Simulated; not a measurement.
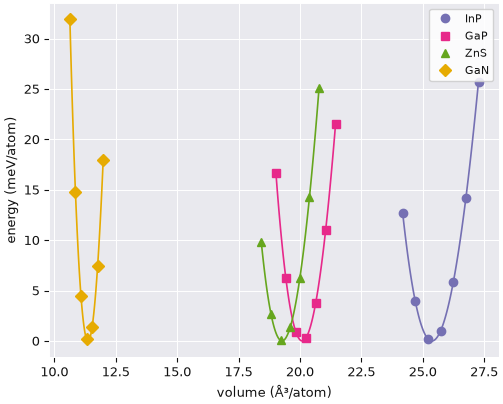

Caption: Energy against volume, with one curve for each compound, for GaN, GaP, InP and ZnS (all in space group P6_3mc (No. 186)).

Settings that differ: InP: k mesh 7×7×4; GaP: k mesh 8×8×4; ZnS: k mesh 8×8×5; GaN: k mesh 10×10×5.

The fitted equilibrium volumes, smallest first, are GaN 11.371, ZnS 19.271, GaP 20.093, InP 25.373 Å³/atom. The fitted bulk moduli, smallest first, are InP 66.6, ZnS 78.2, GaP 84.7, GaN 188.6 GPa.

Computed with an electronic-structure code: all-electron LAPW DFT, no spin polarisation; energies at scaled volumes of the given cell, shape and fractions fixed, counted from the fit's minimum, third-order Birch-Murnaghan fit. Level: PBEsol.

occupations Fermi–Dirac; smearing width 0.05 eV; potentials all electron LAPW, scalar relativistic.

Keep in mind: the atomic fractions, and in a volume scan the shape, are frozen while scaling, which makes layered, chain and framework solids too stiff.

Run times: 4 timed runs behind this (PBEsol equation of state; inputs of 4 atoms) took 2.2 to 5.4 min of wall time each, on 2 threads of various AMD EPYC and Arm Neoverse processors. The hosts were shared, and the program was a development build.
